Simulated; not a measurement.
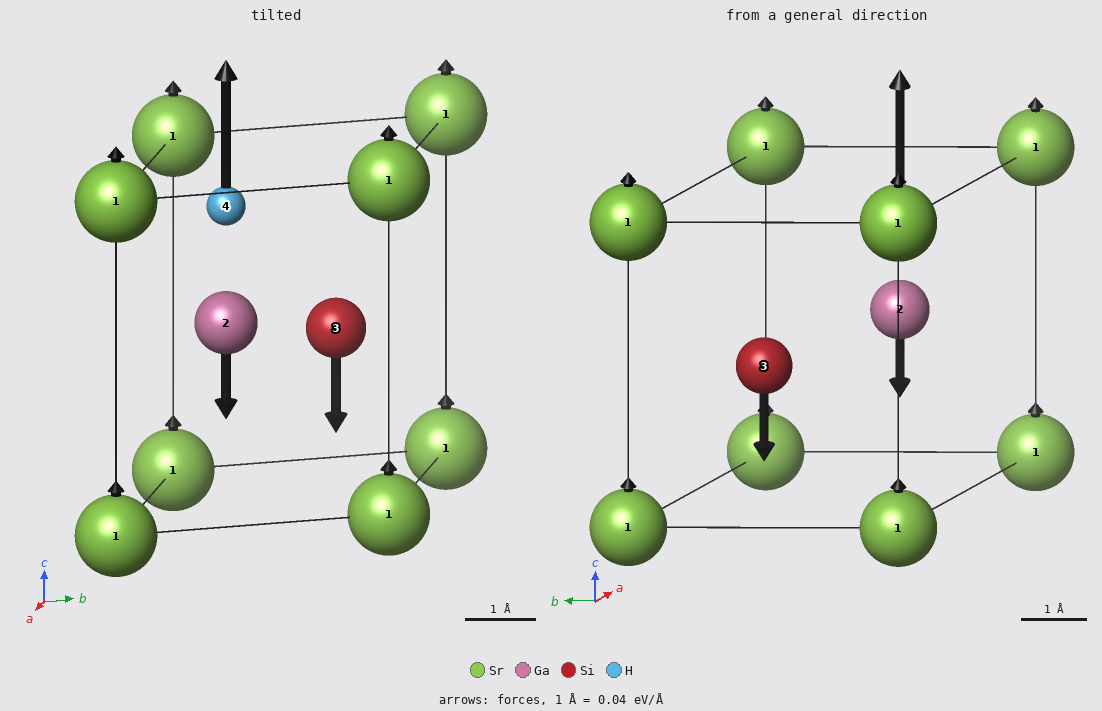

Drawn in the spheres-only manner and seen slightly off an axis and from a general direction. The wireframe shows the simulation cell. The arrows are the computed forces on the atoms.

System: SrGaSiH. Run with an electronic-structure code, DFT, HSE06, plane waves, PAW and these settings: E_cut = 420 eV, a 6×6×4 mesh of k-points, no spin polarisation.

Is the structure at rest?

No. The atoms still feel forces of up to about 0.077 eV/Å, above a usual threshold of 0.01 to 0.03 eV/Å.

Which atom is pushed hardest?

H4, about 0.077 eV/Å.

Origin of the cell: a structure as deposited in the Crystallography Open Database. Earlier steps of the study may have refined or changed the cell and positions. A calculation with the program used it as input.

Cost: the HSE06 single point behind this (4 atoms in its input) took 66 s of wall time on 2 threads of Intel Xeon 6975P-C (Granite Rapids). The host was shared, so the time is rough. The program was a development build.
